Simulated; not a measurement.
Input file:

```
crystal:
  lattice:
    - [6.7503902078, 0.0, 0.0]
    - [-0.4301929402, 6.7366684638, 0.0]
    - [0.0, 0.0, 26.1625939147]
  atoms:
    - { symbol: Sn, position: [0.25, 0.75, 0.3057800777] }
    - { symbol: Sn, position: [0.25, 0.25, 0.3057800777] }
    - { symbol: Sn, position: [0.75, 0.75, 0.3057800777] }
    - { symbol: Sn, position: [0.75, 0.25, 0.3057800777] }
    - { symbol: Sn, position: [0.7272122561, 0.5091309457, 0.405022124] }
    - { symbol: Sn, position: [0.480438062, 0.0293218154, 0.3868699956] }
    - { symbol: Sn, position: [0.2594914324, 0.5400000566, 0.4078813033] }
    - { symbol: Sn, position: [-0.0202003302, 0.0153380267, 0.3907413501] }
    - { symbol: Sn, position: [0.98242439, 0.3011193023, 0.4867514417] }
    - { symbol: Sn, position: [0.9719253307, 0.778694336, 0.4897895359] }
    - { symbol: Sn, position: [0.4554445292, 0.271905266, 0.489428932] }
    - { symbol: Sn, position: [0.5048561969, 0.8152508109, 0.48722775] }
    - { symbol: C, position: [-0.0175052495, 0.2113138324, 0.678778877] }
    - { symbol: C, position: [0.1547648704, 0.2354522809, 0.6426356601] }
    - { symbol: O, position: [0.3128764393, 0.1614133673, 0.6481554978] }
    - { symbol: H, position: [-0.0551273609, 0.3585053268, 0.6925576665] }
    - { symbol: H, position: [0.0158109551, 0.1158732113, 0.7111136266] }
    - { symbol: H, position: [-0.1499082022, 0.1499990902, 0.6581443171] }
    - { symbol: H, position: [0.1294632306, 0.3305253693, 0.6083336659] }
basis:
  ecutwfc: 420
kpoints:
  mp_grid: { grid: [3, 3, 1] }
hamiltonian:
  xc: pbe
scf:
  occupations: { method: gaussian, width: 0.1 }
output:
  forces: true
  eigenvalues: true
  write_density: true
  volumetric_format: npy
efield:
  axis: 3
  dipole_correction: true
  ramp_width: 0.04
```

Run with:

```sh
dft run input.yaml --threads 4 --pin off --max-ram 10240MiB --backend cpu --events-out ev --progress --plain --runs-dir out
```

Method: DFT PBE, scalar-relativistic, plane waves, PAW.

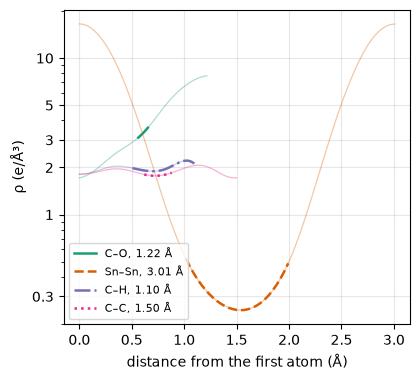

Sn₁₂H₄C₂O (slab). Valence charge density (pseudo) along straight lines between neighbouring atoms. Thin, pale parts lie inside the atomic spheres.

Core electrons are frozen (PAW), and the valence fields are smoothed inside the atomic spheres.

Compare the contacts.

Answer. C–O (1.22 Å): ρ is about 3.3 e/Å³ halfway.
Sn–Sn (3.01 Å): ρ is about 0.25 e/Å³ halfway.
C–H (1.10 Å): ρ is about 2 e/Å³ halfway.
C–C (1.50 Å): ρ at the midpoint is about 1.8 e/Å³.

The PBE single point behind this (19 atoms in its input) needed 7.1 s of wall time on 4 threads of AMD EPYC 9R45 (Zen 5), with a peak memory of 2.6 GiB. The host was shared, so the time is rough. The program was a development build.
